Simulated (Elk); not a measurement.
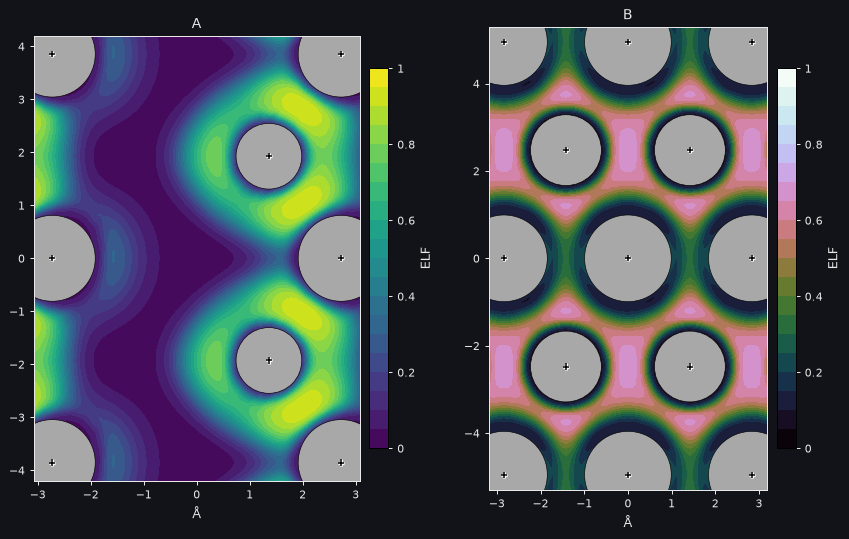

The ELF of 2 systems, each on a plane through atoms (crosses mark nuclei in the plane; grey discs cover the cores).

Computed with DFT, PBE, all-electron APW+lo, Dirac cores, scalar-relativistic bands in Elk.

System 1: AlP, the (110) plane of the conventional cell. Space group F-43m.

System 2: TiAl, the (101) plane of the conventional cell. Space group P4/mmm; computed without spin polarisation.

> Which map belongs to which system?

Panel A is system 1, AlP: the plane holds Al and P. Al–P (2.36 Å): the ELF peaks at about 0.95 between the atoms; a shared electron pair. Panel B is system 2, TiAl: the plane holds Ti and Al. Ti–Ti (2.84 Å): the ELF is about 0.30 at the midpoint.

Of two timed runs behind this (inputs of 2 atoms), the shorter needed 93 s of wall time and the longer 2.7 min, on one thread of Arm Neoverse N1. Launch command: `OMP_NUM_THREADS=1 elk`. The hosts were shared, so the times are rough.
